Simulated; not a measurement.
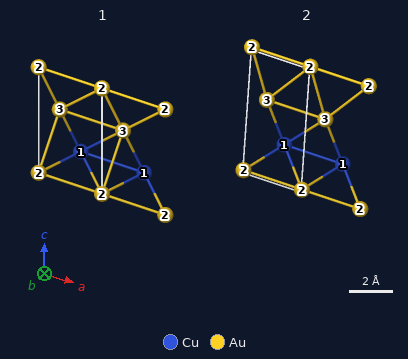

Two geometries of crystalline CuAu2 (set up in I4/mmm), drawn at one scale. One is the start of a relaxation, the other its converged end. The picture is a ball-and-stick view of the cell of the calculation, repeated 2 × 1 × 1 with one cell outlined, seen along the b axis.

All numbers below come from an electronic-structure code, DFT PBEsol, scalar-relativistic, plane waves, PAW. Set-up: plane-wave cutoff 420 eV; k-point mesh 14 × 14 × 14; occupations gaussian; smearing width 0.1 eV; no spin polarisation; cell and atoms relaxed; force threshold 0.015 eV/Å; at most 60 steps.

### Which geometry has the lower energy?

Structure 2 is the relaxed one. Case: 1 of 3 Au sites taken by Cu, cell and atoms relaxed. Over 13 accepted moves (18 points after the start) the energy falls by 83.8 meV per atom. The largest force component goes from 1.8 to 0.0024 eV/Å. Pressure: 4.95 GPa at the start and −0.03 GPa at the end. The line search rejected the trial steps at points 9, 14, 15 of the run, counted from 0. At 2 points the geometry stayed and the basis and grid were re-selected for the new cell (energy shift of 3.5 meV per atom at most each time). The largest moves relative to the cell, 0.13 Å, are those of Au2 and Au3. Au3 goes along [−1 −1 −2]. Cu stays in place. The volume changes by +1.2 %, with a = b 3.105 → 2.862 Å (−7.8 %), c 5.150 → 5.908 Å (+14.7 %), α 107.5° → 104.0°, β 107.5° → 104.0°. Some distances before and after: Au2–Au3 3.105 → 3.446 Å, Cu1–Cu1 3.105 → 2.862 Å, Au2–Au2 3.105 → 2.862 Å, Au2–Au3 (another image) 2.689 → 2.920 Å. The space group stays I4/mmm (No. 139). Cost: 5.2 min on 1 thread of Intel(R) Xeon(R) Platinum 8488C (Sapphire Rapids), on a shared host, peak memory 0.6 GiB.
